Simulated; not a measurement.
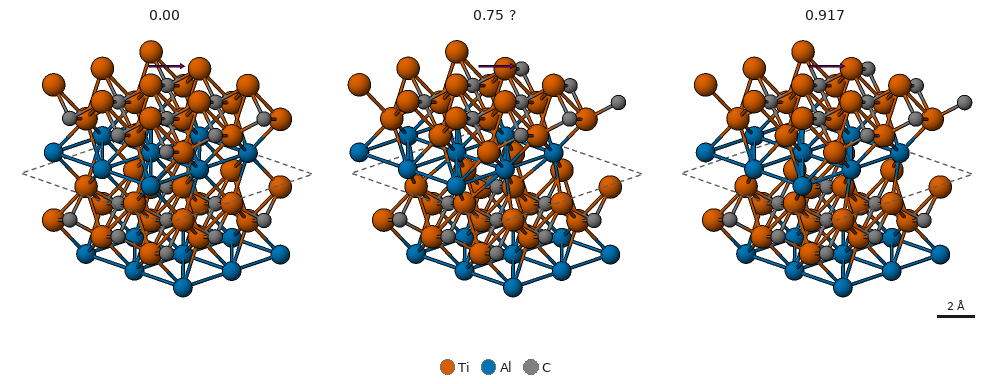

Solid Ti2AlC (P6_3/mmc): the crystal above a cut along the (0 0 1) plane of the conventional cell (between a plane of Ti below and one of Al above, 2.27 Å apart) is slid rigidly by fractions of an in-plane lattice vector 5.26 Å long (a generalised stacking fault). One cut stands in each cell, which starts 13.6 Å high; nothing is relaxed, and the dashed outline marks the cut, the arrow on top the direction of slip. Style: ball-and-stick. Shown: the layers on both sides of the cut, obliquely from above.

Computed with DFT PBEsol, scalar-relativistic, plane waves, PAW. (plane-wave cutoff 420 eV; k-point mesh 15 × 15 × 3; occupations gaussian; smearing width 0.15 eV; no spin polarisation). Energies (free energies at the smearing named) are counted from the relaxed crystal.

```tsv
slip (fraction of the lattice vector)	γ (mJ/m²)
0.0000	0
0.0833	354
0.1667	1458
0.2500	2894
0.3333	3594
0.4167	3001
0.5000	1801
0.5833	892
0.6667	625
0.7500	?
0.8333	604
0.9167	231
```

### Fill in the missing row.

A straight line between the two neighbours gives 614 mJ/m². A cubic through the four nearest rows (0.5833, 0.6667, 0.8333, 0.9167) gives, with Lagrange weights, (−0.1664)(892) + (0.6664)(625) + (0.6664)(604) + (−0.1664)(231) = 632 mJ/m². The calculation gives 714 mJ/m², so the cubic is 82 mJ/m² too low and the straight line 100 mJ/m² too low, as the curve bends downwards here. The cubic misses by much of the step between rows, so the curve changes faster here than four points can follow.

The whole profile:

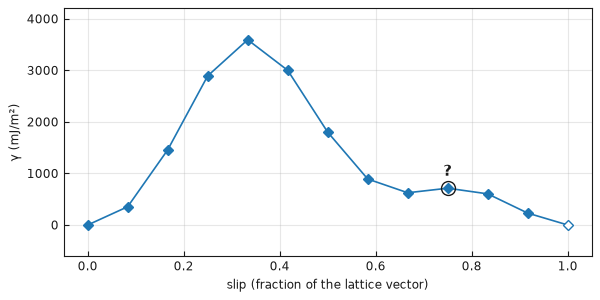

Run times: 12 of the runs behind this (PBEsol single point; inputs of 8 atoms) took 7.8 to 44 s of wall time each (median 32 s), on 2 threads of Arm Neoverse V2. Launch command: `dft run input.yaml --threads 2 --pin off --max-ram 5120MiB --backend cpu --events-out ev --progress --plain --runs-dir out`. The hosts were shared, so the times are rough. The program was a development build.
